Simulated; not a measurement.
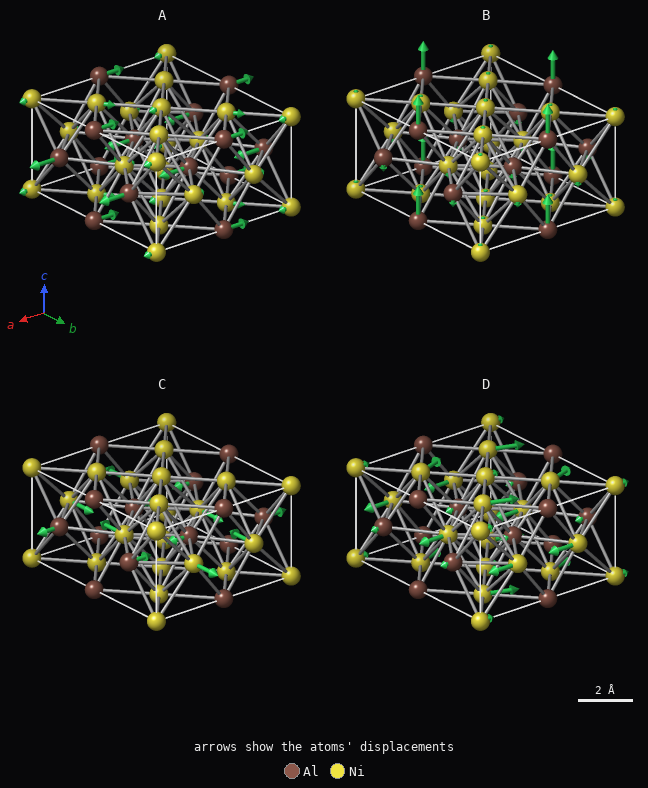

Four optical modes of a crystal of Al3Ni5 at the zone centre, in no order. Displacements are drawn as green arrows; their common scale and sign are arbitrary. The picture is a ball-and-stick view of the conventional cell (2 times the calculation's cell), seen from a free direction. Lengths and directions refer to the drawn axes.

Computed with DFT LDA, scalar-relativistic, plane waves, PAW. (plane-wave cutoff 420 eV; k-point mesh 8 × 8 × 10; occupations fermi dirac; smearing width 0.15 eV; no spin polarisation)

The frequencies depend somewhat on the k-mesh and the smearing.

**Rank the modes by frequency, softest first.**

C (156 cm⁻¹), D (215 cm⁻¹), A (323 cm⁻¹), B (415 cm⁻¹). C, B₁g: The Al (2b) and Ni (2a) and Ni (4e) atoms stay at rest; atoms of one kind move against one another, with no net shift of any sublattice; the kinetic energy is shared as Ni 82 %, Al 18 %. D, B₃u: The Al (2b) atoms hardly move; the kinetic energy is shared as Ni 98 %, Al 2 %. A, B₃u: The kinetic energy is shared as Al 72 %, Ni 28 %. B, B₁u: The Al (2b) and Ni (2a) and Ni (4e) sublattices move against the Al (4j) and Ni (4h) sublattices, along c; the kinetic energy is shared as Al 83 %, Ni 17 %. The crystal is metallic in this run.

Limits of the set-up: an element that often carries a moment was run without spin polarisation.

Timing: the LDA phonon run behind this needed 5.7 min (wall time) on 4 threads of AMD EPYC 9R45 (Zen 5), with a peak memory of 3.4 GiB. The command was `dft run input.yaml --threads 4 --pin off --max-ram 12288MiB --backend cpu --events-out ev --progress --plain --runs-dir out`. The host was shared with other jobs. The program was a development build.
